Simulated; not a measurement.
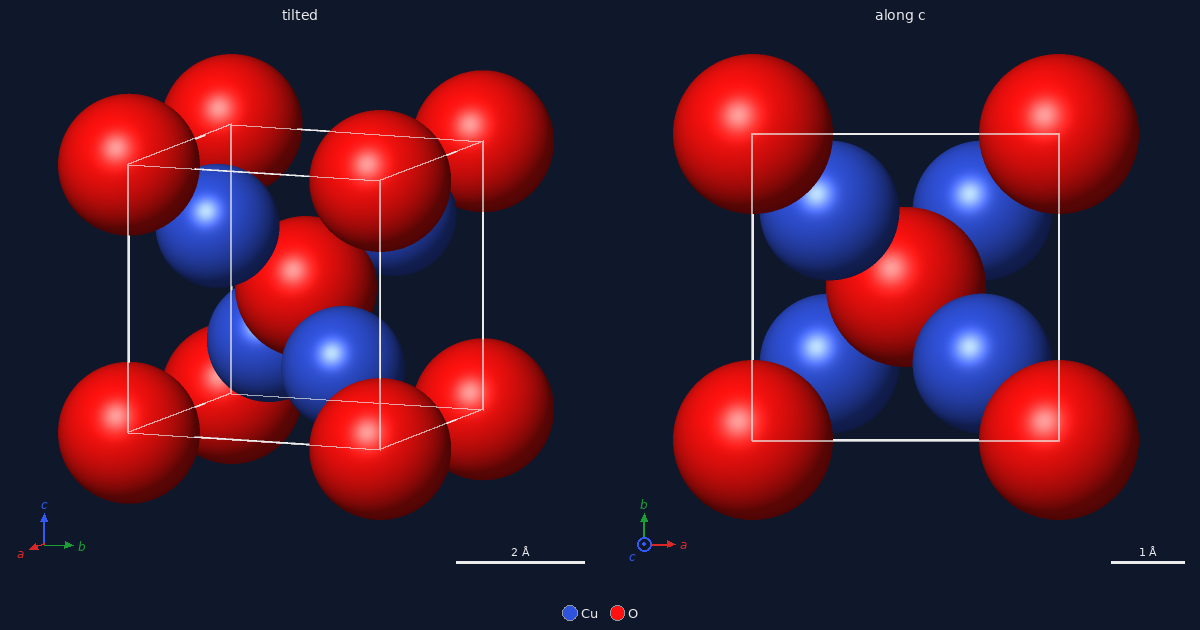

Figure: space-filling view slightly off an axis and along the c axis. The conventional unit cell is outlined; an atom on or near a face, edge or corner is repeated at each equivalent position.

Cu2O, cuprite (Cu₂O) type, space group Pn-3m (No. 224), a = 4.246 Å, b = 4.246 Å, c = 4.246 Å, α = 90.00°, β = 90.00°, γ = 90.00°. It derives from a structure as deposited in the Crystallography Open Database. Earlier steps of the study may have refined or changed the cell and positions. An electronic-structure calculation with the program was run on it.

This one geometry was computed with an electronic-structure code (DFT, plane waves, PAW) at six levels of theory: dielectric-dependent PBE0 (fraction 1/eps_inf of PBE), Hartree-Fock, LDA, PBE, HSE06 and r2SCAN. It was relaxed beforehand with r2SCAN.

Question: Which level gives the highest pressure at this volume, and what does that say about its equilibrium volume?

Answer: Highest: Hartree-Fock (14.8 GPa), which points to the largest equilibrium volume. Lowest, with the smallest volume: LDA (-7.3 GPa). Levels within 0.5 GPa of each other can't be told apart.

Question: How does the band gap change with the level of theory?

Answer: PBE: a gap of 0.56 eV, direct; LDA: a gap of 0.56 eV, direct; r2SCAN: a gap of 0.79 eV, direct; dielectric-dependent PBE0 (fraction 1/eps_inf of PBE): a gap of 1.49 eV, direct; HSE06: a gap of 2.03 eV, direct; Hartree-Fock: a gap of 10.59 eV, direct.

Question: Collect the results in a table.

Answer:
| level | cutoff (eV) | k-mesh of the run's cell | gap (eV) | pressure (GPa) |
| --- | --- | --- | --- | --- |
| dielectric-dependent PBE0 (fraction 1/eps_inf of PBE) | 420 | 4×4×4 | 1.49 | 3.8 |
| Hartree-Fock | 420 | 4×4×4 | 10.59 | 14.8 |
| LDA | 420 | 6×6×6 | 0.56 | -7.3 |
| PBE | 420 | 6×6×6 | 0.56 | 4.5 |
| HSE06 | 420 | 4×4×4 | 2.03 | 3.1 |
| r2SCAN | 500 | 6×6×6 | 0.79 | 0.0 |

Gaps are taken on the k-mesh, the band path or extra points of each run.

Time and hardware: 6 timed runs behind this (inputs of 6 atoms) needed 2.1 to 50 s of wall time each (median 17 s), on 2 threads of AMD EPYC 7R13 (Zen 3), plus one NVIDIA H100 GPU for 3 of the runs. Of these: LDA single point, 2.1 s on 2 threads; PBE band structure, 3.7 s on 2 threads; r2SCAN single point, 4.2 s on 2 threads; HSE06 single point, 50 s on one NVIDIA H100 GPU, with 2 threads. The times give a sense of scale, and aren't a controlled comparison. The hosts were shared with other jobs. The program was a development build.
